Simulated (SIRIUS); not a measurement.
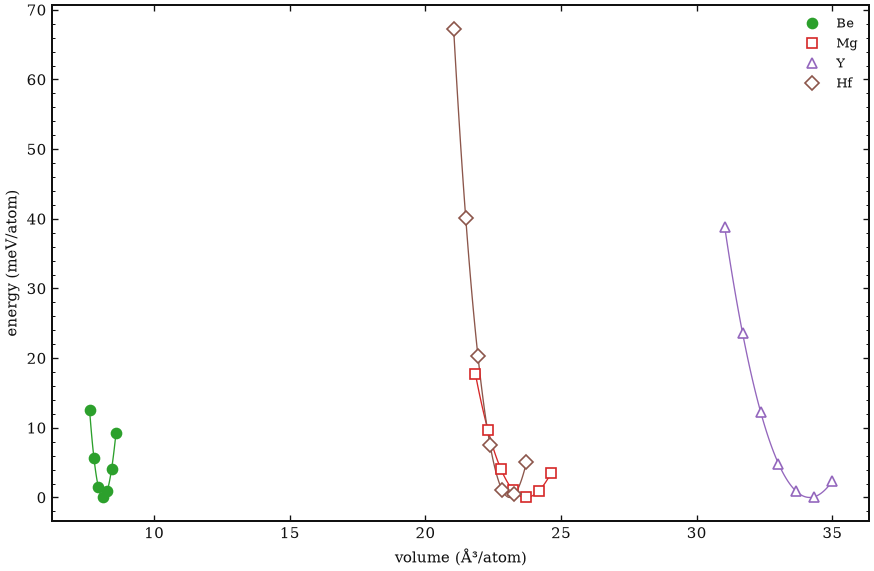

The picture above shows the energy against volume, with one curve for each element, for Be, Hf, Mg and Y (all in space group P6_3/mmc (No. 194)).

How it was computed, with SIRIUS 7.12.0: all-electron LAPW DFT, no spin polarisation; energies at scaled volumes of the given cell, shape and fractions fixed, counted from the fit's minimum, third-order Birch-Murnaghan fit. Level: RPBE.

- occupations: Fermi–Dirac
- smearing width: 0.05 eV
- potentials: all electron FP LAPW

Settings that differ: Be: k mesh 13×13×8; Mg: k mesh 10×10×5; Y: k mesh 8×8×5; Hf: k mesh 10×10×5.

### Order the curves by fitted equilibrium volume, smallest first.

Be 8.121, Hf 23.104, Mg 23.708, Y 34.164 Å³/atom.

### Order the curves by fitted bulk modulus, smallest first.

Mg 33.6, Y 38.3, Hf 101.8, Be 118.1 GPa.

Limits of the calculation: the atomic fractions, and in a volume scan the shape, are frozen while scaling, which makes layered, chain and framework solids too stiff.

Timing: 4 timed runs behind this (RPBE equation of state; inputs of 2 atoms) took 2.2 to 7.4 min of wall time each, on one thread of Arm Neoverse V1 or Arm Neoverse V2. The hosts were shared with other jobs.
